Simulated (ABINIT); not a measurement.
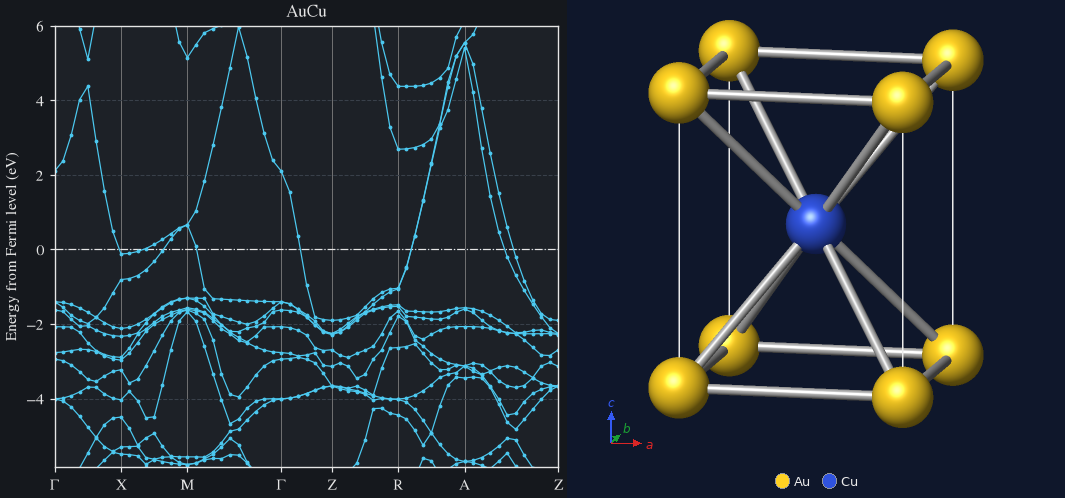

Band structure of AuCu, space group P4/mmm (No. 123), 2 atoms in the cell (a = 2.811 Å, c = 3.685 Å (tetragonal axes)), beside the structure. ABINIT; WC, JTH PAW PBE v2.0, no spin polarisation, no spin-orbit coupling, 9×9×7 k mesh, 844 eV cutoff, Fermi-Dirac smearing of 0.05 eV. Energies are counted from the Fermi level. The path runs straight from each named point to the next.

A metal: 2 bands cross the Fermi level along this path. Bands cross the Fermi level on Γ–X, X–M, M–Γ, Γ–Z, R–A and A–Z, and not on Z–R. At R the nearest levels lie 1.04 eV below and 2.69 eV above the Fermi level.

The PAW data sets were made with another functional. Spin-orbit coupling is left out, which matters for Au. The k mesh is thin for a metal, so its Fermi level is uncertain. Bands are joined in order of energy, so crossings between the computed points show as kinks or gaps.

Timing: the WC band structure behind this (2 atoms in its input) took 3.5 min of wall time on one thread of Intel Xeon Platinum 8488C (Sapphire Rapids). Command: `abinit run.abi > log 2>&1`. The host was shared, so the time is rough.
